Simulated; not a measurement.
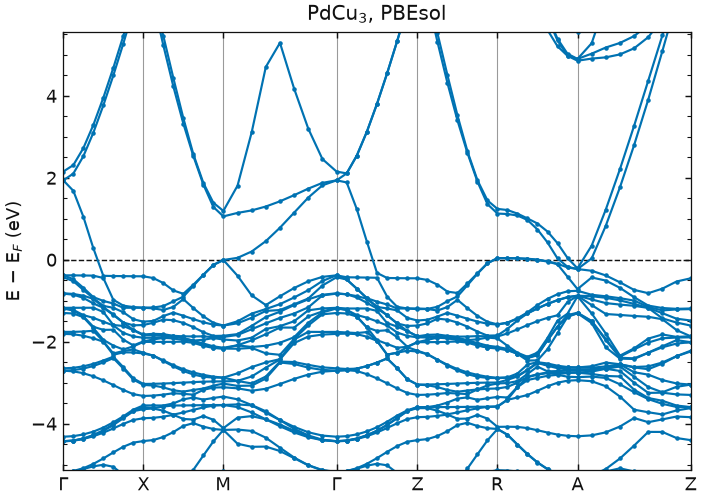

Band structure of PdCu$_{3}$, space group P4/mmm, 4 atoms in the cell (a = 3.697 Å, c = 3.659 Å (tetragonal axes)). Computed with an electronic-structure code: PBEsol, all-electron LAPW, no spin polarisation, no spin-orbit coupling, 7×7×7 k mesh, Fermi-Dirac smearing of 0.05 eV. Energies are counted from the Fermi level. The path runs straight from each named point to the next.

A metal: bands cross the Fermi level along this path. At Γ the nearest levels lie 0.38 eV below and 1.94 eV above the Fermi level.

The cell is at −4 GPa in this functional. Bands are joined in order of energy, so crossings between the computed points show as kinks or gaps.

The PBEsol band structure behind this (4 atoms in its input) took 32 s of wall time on 2 threads of Arm Neoverse V2, with a peak memory of 0.5 GiB. The host was shared, and the program was a development build.
